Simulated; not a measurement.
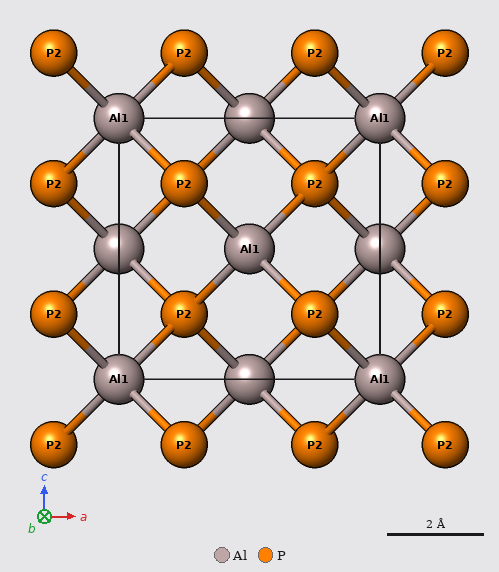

This is the input geometry for a relaxation of crystalline AlP (set up in F-43m). Style: ball-and-stick. Shown: the conventional cell (4 times the calculation's cell), along the b axis. Lengths and directions refer to the drawn axes.

Case: relaxed at 2 GPa.

Computed with DFT PBEsol, scalar-relativistic, plane waves, PAW.

The input:
```yaml
crystal:
  lattice:
    - [0.0, 2.7351727429, 2.7351727429]
    - [2.7351727429, 0.0, 2.7351727429]
    - [2.7351727429, 2.7351727429, 0.0]
  atoms:
    - { symbol: Al, position: [0.0, 0.0, 0.0] }
    - { symbol: P, position: [0.75, 0.75, 0.75] }
basis:
  ecutwfc: 420
kpoints:
  mp_grid: { grid: [8, 8, 8] }
hamiltonian:
  xc: pbesol
scf:
  occupations: { method: fixed }
output:
  forces: true
  stress: true
  eigenvalues: true
relax:
  adjacent_minimum: "off"
  f_tol: 0.001
  max_steps: 60
  cell: { stress_tol: 0.02, p_target: 2.0 }
```

Launched with:
```bash
dft run input.yaml --threads 1 --pin off --max-ram 3072MiB --backend cpu --events-out ev --progress --plain --runs-dir out
```

**What does the optimiser find from here?**

The atoms keep their places relative to the cell (all moves are under 0.005 Å). Cell: a = b = c 5.470 → 5.430 Å (−0.7 %). Volume −2.2 %. Near-neighbour distances that change, for instance: Al1–P2 2.369 → 2.351 Å. The space group stays F-43m (No. 216). After 2 accepted moves (3 points after the start) the energy has risen by 2.7 meV per atom. With the target pressure of 2 GPa, the enthalpy E + pV changes by −2.8 meV per atom. All forces vanish by symmetry, so only the cell relaxes. Pressure: 0.01 GPa at the start and 2.01 GPa at the end. The SCF was repeated once at an unchanged geometry on a basis and grid sized afresh for the cell, which shifted the energy by 0.1 meV per atom at most.

Step by step:

```tsv
step	E − E(0), meV/atom	pressure, GPa	volume, Å³/atom	note
0	0.00	0.01	20.462	
1	1.62	1.56	20.113	
2	2.66	2.01	20.018	
3	2.74	2.01	20.018	same geometry, new basis
```

The PBEsol cell relaxation behind this (2 atoms in its input) took 12 s of wall time on one thread of Intel Xeon at 2.5 GHz (Skylake/Cascade Lake), with a peak memory of 0.32 GiB. The host was shared, and the program was a development build.
